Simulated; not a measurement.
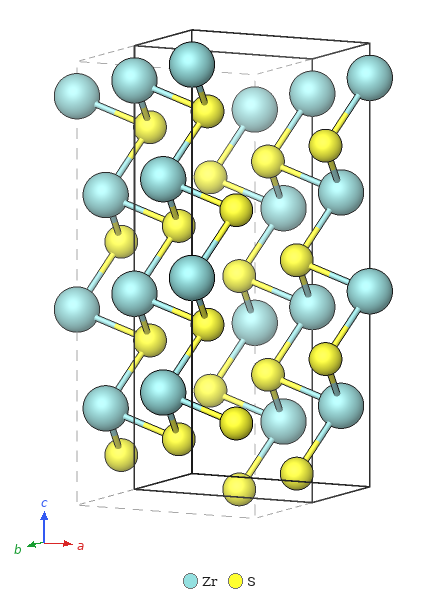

Ball-and-stick representation of a periodic structure, projected from a general direction. A block of 1×2×1 cells is shown, with one conventional unit cell in solid outline.

The stoichiometry is ZrS2. The structure has Pm (No. 6) symmetry and a primitive monoclinic lattice. Atoms per cell: 12 (4 Zr, 8 S). The neighbours of Zr are six S in a distorted octahedral arrangement. S is coordinated by three Zr in a trigonal pyramidal arrangement. Some metal-metal contacts may not be counted. The contacts within bonding distance build ZrS2 layers parallel to (100).

The cell started as a structure as deposited in the Crystallography Open Database. The crystal was then opened or pressed together across a cut. It was run through an electronic-structure code as a DFT input.

At this level of theory the run's own cell isn't at rest (force components up to 2.0 eV/Å), so its distances can differ from those at equilibrium, the more so the softer the solid.

Cost: the PBE+D3(BJ) single point behind this (12 atoms in its input) needed 9.4 s of wall time on 2 threads of Intel Xeon 6975P-C (Granite Rapids), with a peak memory of 0.69 GiB. The host was shared, and the program was a development build.
